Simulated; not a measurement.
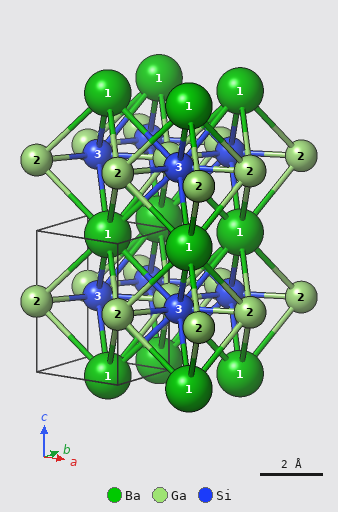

Starting structure of crystalline BaGaSi (a generated structure, set up in P-6m2). A ball-and-stick model of the cell of the calculation, repeated 2 × 2 × 2 with one cell outlined, seen slightly off an axis.

Case: Ca → Ba on all its sites, cell and atoms relaxed.

All numbers below come from an electronic-structure code, DFT r2SCAN, scalar-relativistic, plane waves, PAW.

The input:
```yaml
crystal:
  lattice:
    - [4.3731390897, 0.0, 0.0]
    - [-2.1865695448, 3.787249546, 0.0]
    - [0.0, 0.0, 4.6668990484]
  atoms:
    - { symbol: Ba, position: [0.6666666667, 0.3333333333, 0.0] }
    - { symbol: Ga, position: [0.0, 0.0, 0.5] }
    - { symbol: Si, position: [0.3333333333, 0.6666666667, 0.5] }
basis:
  ecutwfc: 500
kpoints:
  mp_grid: { grid: [12, 12, 10] }
hamiltonian:
  xc: r2scan
scf:
  occupations: { method: gaussian, width: 0.1 }
output:
  forces: true
  stress: true
  eigenvalues: true
relax:
  adjacent_minimum: "off"
  f_tol: 0.01
  max_steps: 60
  cell: { stress_tol: 0.1 }
```

Run as
```bash
dft run input.yaml --threads 1 --pin off --max-ram 1331MiB --backend cpu --events-out ev --progress --plain --runs-dir out
```

**Predict the outcome.**

The atoms keep their places relative to the cell (all moves are under 0.005 Å). The volume changes by +3.7 %, with a = b 4.373 → 4.235 Å (−3.2 %), c 4.667 → 5.159 Å (+10.6 %). Near-neighbour distances that change, for instance: Ba1–Si3 3.438 → 3.554 Å, Ba1–Ga2 3.438 → 3.554 Å, Ga2–Si3 2.525 → 2.445 Å. The space group stays P-6m2 (No. 187). The energy falls by 71.1 meV per atom in 3 accepted moves (4 points after the start). All forces vanish by symmetry, so only the cell relaxes. The pressure goes from 1.60 to 0.02 GPa. The SCF was repeated once at an unchanged geometry on a basis and grid sized afresh for the cell, which shifted the energy by 0.2 meV per atom at most. The run took of the order of 100 core-seconds on a shared host.

The end point in the same view:

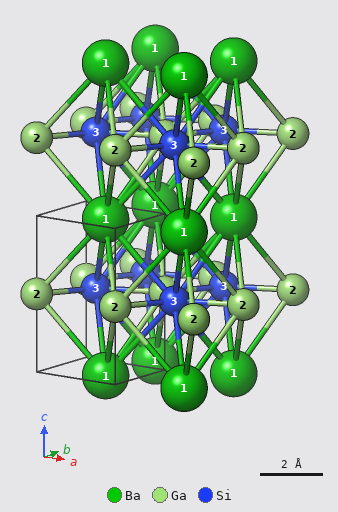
